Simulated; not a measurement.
System: H, space group P4/mmm (No. 123).

Structure:
```
CELL_PARAMETERS angstrom
2.64964 0.00000 0.00000
0.00000 2.64964 0.00000
0.00000 0.00000 0.98049
ATOMIC_POSITIONS crystal
H 0.00000 0.00000 0.50000
```

Computed with an electronic-structure code: deformation of a crystal at fixed volume, lengths along the axis scaled against those across it, fractional coordinates fixed, by plane-wave density functional theory with PAW datasets, free energies less that of the undisturbed cell, pressure positive in compression; scalar-relativistic. Level: PBEsol, no spin polarisation.

wave cutoff 420 eV; k mesh 12×12×30; occupations Gaussian; smearing width 0.05 eV; k shift (0, 0, 0) (mesh steps); start as given; path tetragonal; axis direction (0, 0, 1) (Cartesian unit vector).

What does the calculation give for the energy change and pressure against relative axial ratio? The relative axial ratio takes the values 0.80, 0.85, 0.92, 0.96, 1.00, 1.05, 1.10, 1.20, 1.30.

The energy change is 189 meV/atom at relative axial ratio 0.80 and 156 meV/atom at 1.30; the lowest computed point is at relative axial ratio 1.00 (0 meV/atom). The pressure falls from 21.0 GPa at relative axial ratio 0.80 to −12.4 GPa at 1.30, and changes sign near 1.03.

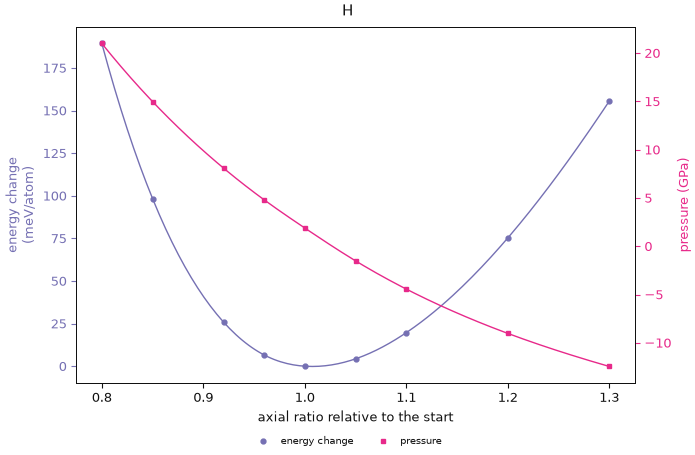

Limits of the calculation: bands overlap; reference crystal is not relaxed; the atomic fractions, and in a volume scan the shape, are frozen while scaling, which makes layered, chain and framework solids too stiff.

Time and hardware: 9 of the runs behind this (PBEsol single point) took 0.93 to 1.1 s of wall time each (median 1 s), on one thread (processor not recorded). The program was a development build.
